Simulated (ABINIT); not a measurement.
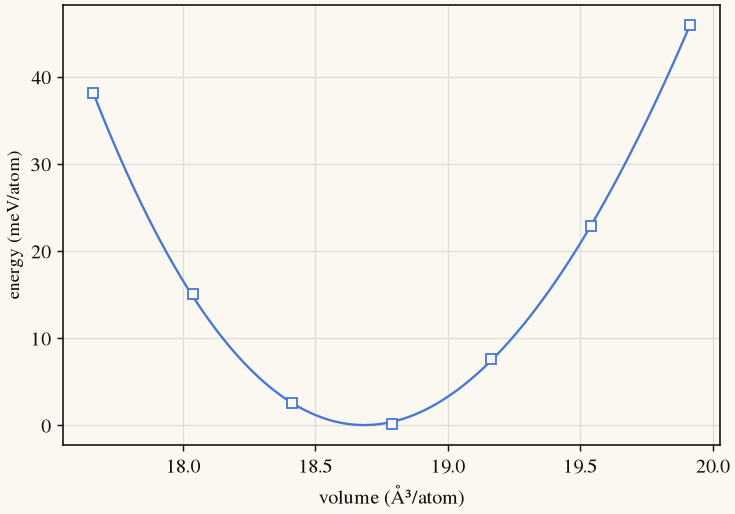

The figure shows the energy against volume for Ta, space group Fm-3m (No. 225).

Cell as given: a = 2.984 Å, b = 2.984 Å, c = 2.984 Å, α = 60.00°, β = 60.00°, γ = 60.00°; 1 atom.

How it was computed, with ABINIT 10.8.3: plane-wave DFT, no spin polarisation; energies at scaled volumes of the given cell, shape and fractions fixed, counted from the fit's minimum, third-order Birch-Murnaghan fit. Level: r2SCAN.

k mesh 11×11×11; occupations Fermi–Dirac; smearing width 0.05 eV; potentials JTH PAW PBE v2.0; wave cutoff 625.9 eV; program settings ecut fine grid 1224.51 eV.

Q: How stiff is the solid, and where is its volume at rest?

A: A third-order Birch–Murnaghan fit gives V0 = 18.68 Å³/atom, B0 = 200 GPa and B′ = 3.6.

Keep in mind: pressures at fixed basis lie under the slope of the energies.

Time and hardware: a run of the r2SCAN equation of state behind this took 2.7 min on one thread of Intel Xeon 6975P-C (Granite Rapids). Command: `abinit run.abi > log 2>&1`. The host was shared with other jobs.
